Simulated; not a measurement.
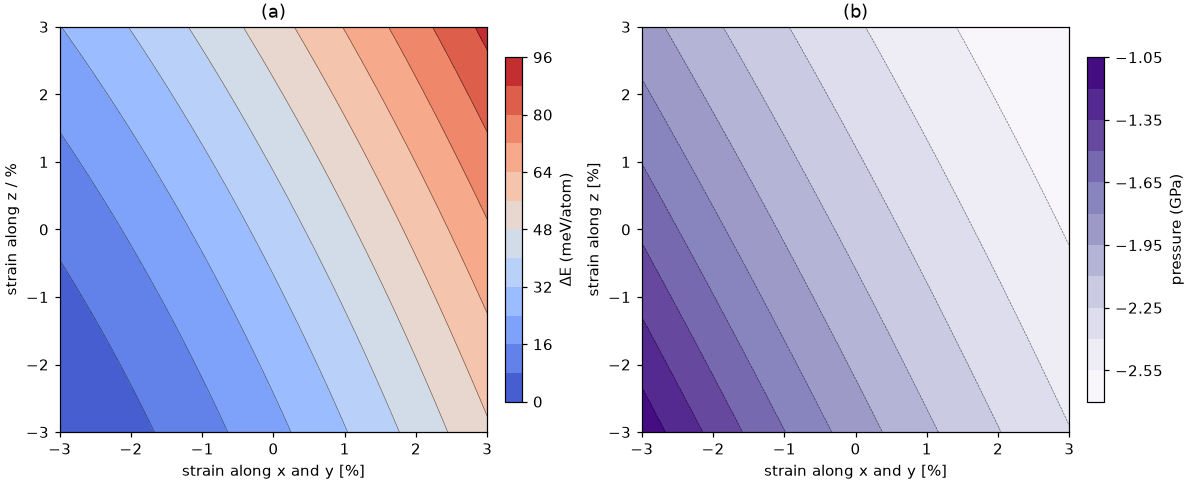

CsAu (Pm-3m, No. 221; 2 atoms in the cell). The cell is strained homogeneously, by one strain along x and y and another along z, with fractional coordinates fixed (x, y and z along the cube axes). The first coordinate is: strain along x and y; the second: strain along z. The grid has 5 × 5 points. Energies are in meV/atom, from the lowest grid point. The reference cell is the one listed in the database, not relaxed at this level. These are results of DFT LDA, scalar-relativistic, plane waves, PAW, not measurements. Settings: cutoff 420 eV, k-mesh 6×6×6, gaussian smearing 0.05 eV, no spin polarisation.

Panel (a) is the energy; panel (b) is the computed pressure, in GPa.

Drawn: filled contours. Between grid points the surface is interpolated.

**How does the pressure vary over the map, and what is it at the lowest grid point?**

It runs from −2.70 GPa at strain along x and y = 3.0 %, strain along z = 3.0 % to −1.10 GPa at strain along x and y = −3.0 %, strain along z = −3.0 %. At the lowest grid point, strain along x and y = −3.0 %, strain along z = −3.0 %, it is −1.10 GPa. That point lies on the edge of the scan.
